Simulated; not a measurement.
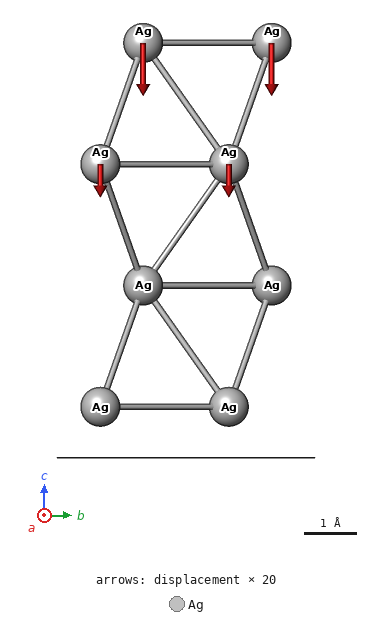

A constrained relaxation of a slab of composition Ag (cut from the P6_3/mmc phase). The starting structure is drawn; red arrows show the displacements, 20 times their true length.

A ball-and-stick model of the 2 × 2 repeat of the cell, outlined in the plane, without the vacuum, seen along the a axis.

Case: clean slab, lower half held. The slab is the (0 0 1) face of Ag. 2 atoms are held fixed.

Method: DFT r2SCAN, scalar-relativistic, plane waves, PAW.

Input
```yaml
crystal:
  lattice:
    - [2.9036957659, 0.0, 0.0]
    - [-1.4518478829, 2.5146742981, 0.0]
    - [0.0, 0.0, 24.1217694939]
  atoms:
    - { symbol: Ag, position: [0.6666666667, 0.3333333333, 0.3523787922] }
    - { symbol: Ag, position: [0.3333333333, 0.6666666667, 0.4507929307] }
    - { symbol: Ag, position: [0.6666666667, 0.3333333333, 0.5492070693] }
    - { symbol: Ag, position: [0.3333333333, 0.6666666667, 0.6476212078] }
basis:
  ecutwfc: 500
kpoints:
  mp_grid: { grid: [12, 12, 1] }
hamiltonian:
  xc: r2scan
scf:
  occupations: { method: gaussian, width: 0.1 }
output:
  forces: true
  eigenvalues: true
  write_density: true
  write_potential: true
  elf: true
  volumetric_format: npy
relax:
  adjacent_minimum: "off"
  f_tol: 0.03
  max_steps: 70
  constraints: [{ sites: [0, 1] }]
efield:
  axis: 3
  dipole_correction: true
  ramp_width: 0.04
```

Run as
```bash
dft run input.yaml --threads 2 --pin off --max-ram 5120MiB --backend cpu --events-out ev --progress --plain --runs-dir out
```

Describe the change and its energy.

Answer. Ag4 moves most: 0.052 Å along the normal (−c). The cell doesn't change. Among the contacts that change: Ag2–Ag3 2.906 → 2.879 Å, Ag3–Ag4 2.906 → 2.890 Å. Over 2 geometry steps the energy falls by 2.1 meV per cell of the calculation. The largest force component left free by the constraints goes from 0.056 to 0.0048 eV/Å. Cost: 65 s on 2 threads of Intel(R) Xeon(R) Platinum 8488C (Sapphire Rapids) (shared host), peak memory 0.92 GiB.
